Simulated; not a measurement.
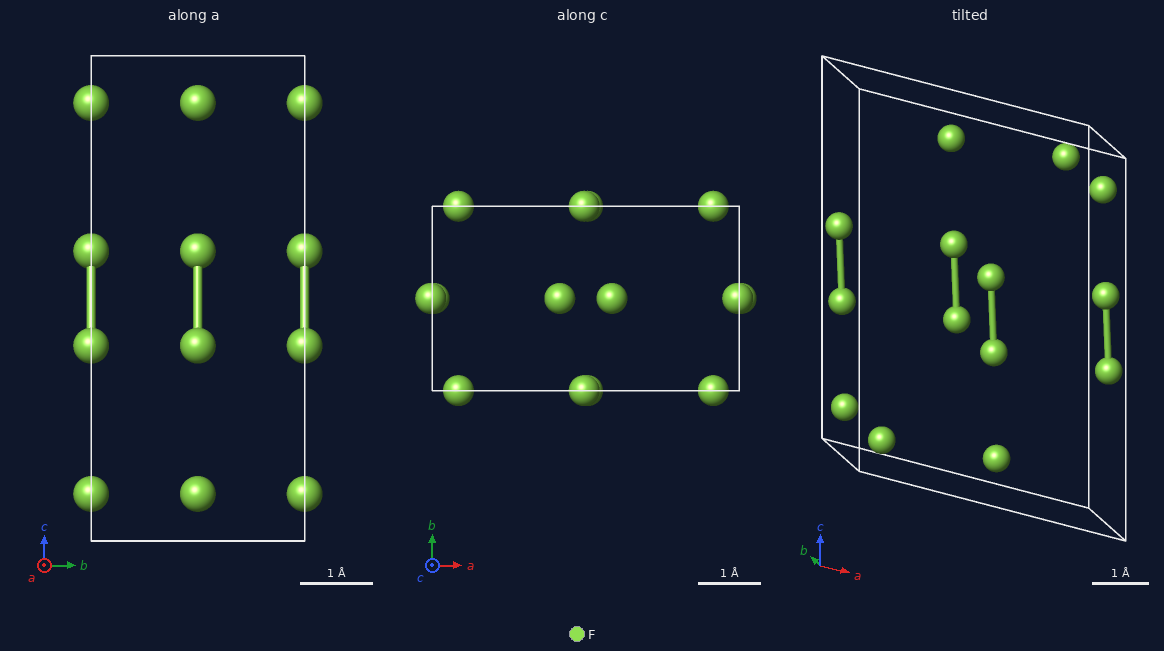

We look at a ball-and-stick model of the crystal along the a axis, along the c axis and slightly off an axis. The wireframe shows the conventional unit cell.

Cell constants: a = 5.20 Å, b = 2.98 Å, c = 7.10 Å, α = 90.00°, β = 107.09°, γ = 90.00°.

**Determine the atoms per cell.**

8 (fluorine), counting shared atoms by their share.

**What is the Bravais lattice?**

Base-centred monoclinic.

**Space group?**

C2/m (No. 12), with F on 4i and F on 4i.

**What is F bonded to?**

One F at about 1.4 Å.

**In how many dimensions do the bonds extend?**

The bonds build separate F2 groups.

Provenance: a structure listed in the Materials Project. Earlier steps of the study may have refined or changed the cell and positions. A calculation with the program used it as input.

At this level of theory the cell isn't at rest (compressed, at 5 GPa), so its distances can differ from those at equilibrium, the more so the softer the solid.

Run time: the PBE band structure behind this (4 atoms in its input) took 4.1 s of wall time on 2 threads of Arm Neoverse V1, with a peak memory of 0.35 GiB. The host was shared, so the time is rough. The program was a development build.
